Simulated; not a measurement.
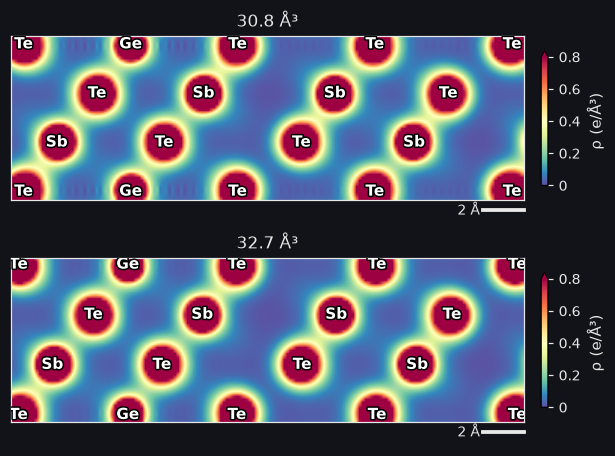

GeSb4Te7. The valence pseudo-density of cells scaled evenly to different volumes (given per atom above each panel), on the (110) plane of each (indices in the axes of the cell below), at one length scale and on one colour scale.

A structure from a database of computed crystals, not necessarily the ambient phase.

Computed with an electronic-structure code, Kohn-Sham DFT of a periodic cell, PBEsol, built-in PAW.

The largest cell:

```xyz
12
Lattice="4.2893 0.0000 0.0000 -2.1447 3.7146 0.0000 0.0000 0.0000 24.6378" Properties=species:S:1:pos:R:3 pbc="T T T"
Te    0.0000    0.0000    6.9237
Te    0.0000    0.0000    0.0000
Te    0.0000    2.4764   14.0093
Te    2.1447    1.2382   10.6285
Te    0.0000    0.0000   17.7141
Te    2.1447    1.2382    3.7023
Te    0.0000    2.4764   20.9355
Sb    2.1447    1.2382   16.0207
Sb    0.0000    2.4764    1.9981
Sb    0.0000    2.4764    8.6171
Sb    2.1447    1.2382   22.6397
Ge    0.0000    0.0000   12.3189
```

| volume (Å³/atom) | Ge–Te contact in the plane (Å) | ρ at its midpoint (e/Å³) | pressure (GPa) | gap on the mesh (eV) | 
| --- | --- | --- | --- | --- |
| 30.75 | 2.937 | 0.281 | 1.6 | 0.34 | 
| 31.40 | 2.958 | ? | ? | ? | 
| 32.71 | 2.998 | 0.255 | −1.6 | 0.37 | 

**What values belong in the row with question marks?**

Over the known rows ln ρ falls by 1.59 per Å of Ge–Te distance (the line through the two), which gives 0.272 e/Å³ at 2.958 Å; the calculation gives 0.271 e/Å³. For the pressure, a straight line in volume between the neighbouring rows gives 0.5 GPa; the calculation gives 0.4. For the gap on the mesh, a straight line in volume between the neighbouring rows gives 0.35 eV; the calculation gives 0.35.

Wall time of the runs with 12 atoms in the input: PBEsol single point (2 runs), 18 s each; PBEsol band structure, 1.8 min. They ran on 4 threads of Arm Neoverse V1. Launch command: `dft run input.yaml --threads 4 --pin off --max-ram 11264MiB --backend cpu --events-out ev --progress --plain --runs-dir out`. The times give a sense of scale, and aren't a controlled comparison. The hosts were shared, so the times are rough. The program was a development build.
